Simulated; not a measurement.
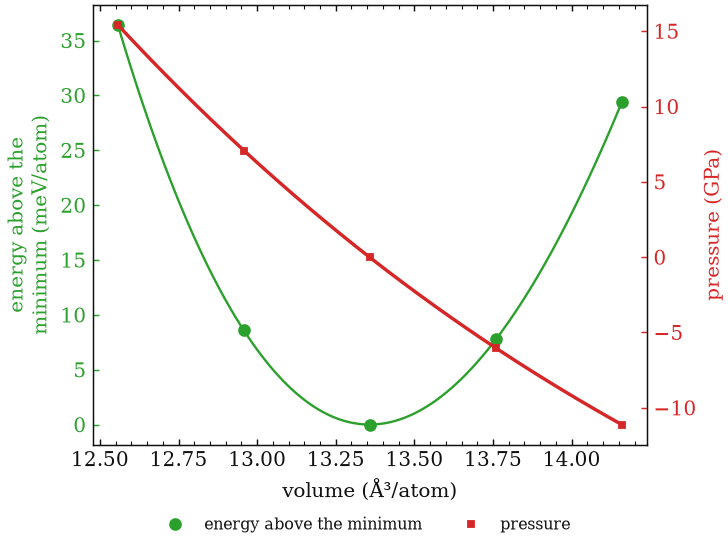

The figure shows the energy above the minimum and pressure against volume for Si₂Mo, space group I4/mmm (No. 139).

Cell as given: a = 4.518 Å, b = 4.518 Å, c = 4.518 Å, α = 138.49°, β = 138.49°, γ = 60.15°; 3 atoms.

Calculation: third-order Birch-Murnaghan fit to density functional energies at scaled volumes of the given relaxed cell, shape and atoms relaxed at each volume; energies count from the fitted minimum; plane waves with PAW datasets, Γ-centred k mesh. Level: r2SCAN, no spin polarisation.

wave cutoff 500 eV; k mesh 18×18×18; occupations Gaussian; smearing width 0.1 eV.

**Give the fitted equation-of-state parameters.**

A third-order Birch–Murnaghan fit gives V0 = 13.36 Å³/atom, B0 = 217 GPa and B′ = 4.5.

**What does the pressure do across the range?**

It falls from 15.42 GPa at volume 12.557 Å³/atom to −11.12 GPa at 14.160 Å³/atom, and changes sign near 13.36 Å³/atom.

Timing: 5 of the runs behind this (inputs of 3 atoms) took 1.7 to 2.5 min of wall time each (median 1.8 min), on one thread of Intel Xeon Platinum 8488C (Sapphire Rapids). The hosts were shared, so the times are rough. The program was a development build.
